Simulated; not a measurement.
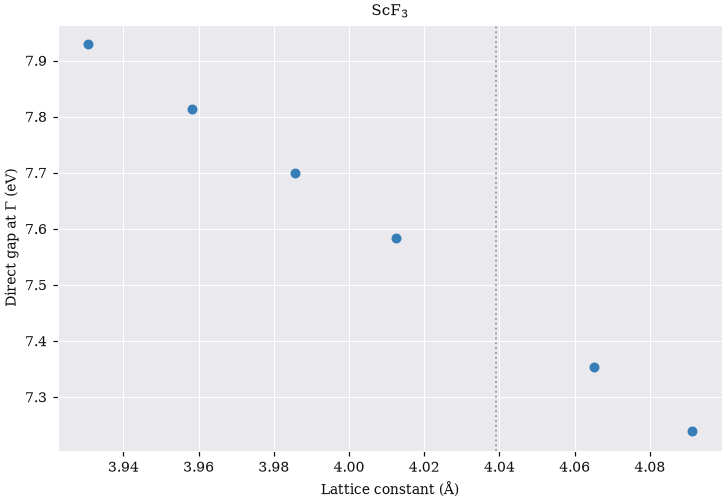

Direct gap at Γ. One run is left out (dotted line).

System: ScF₃, space group Pm-3m, 4 atoms in the cell. The cell is scaled at fixed shape and fractional positions. r2SCAN, all-electron LAPW, no spin polarisation, no spin-orbit coupling, 7×7×7 k mesh.

| cell | Γ (eV) | pressure (GPa) |
| --- | --- | --- |
| a = 3.931 Å | 7.93 | 8.6 |
| a = 3.958 Å | 7.81 | 5.9 |
| a = 3.986 Å | 7.70 | 3.5 |
| a = 4.012 Å | 7.58 | 1.3 |
| a = 4.065 Å | 7.35 | −2.5 |
| a = 4.091 Å | 7.24 | −4.1 |

Estimate the values at a = 4.039 Å.

A fit through the other points against the logarithm of the volume gives 7.46 eV at Γ (a straight line). The run itself gives 7.47 eV, within 0.01 eV of the estimate.

What is the deformation potential dE/d ln V?

A straight line against ln V has a slope of −5.7 eV at Γ.

The smallest gap on the k mesh is 7.43, 7.32, 7.20, 7.09, 6.98, 6.87 and 6.76 eV in turn; it lies up to 0.50 eV under the lowest value plotted. LDA, GGA and most meta-GGA functionals understate gaps.

Wall time of the runs with 4 atoms in the input: r2SCAN single point (6 runs), 10 to 12 s each; r2SCAN band structure, 14 s. They ran on 2 threads of Arm Neoverse V1. The times give a sense of scale, and aren't a controlled comparison. The hosts were shared, and the program was a development build.
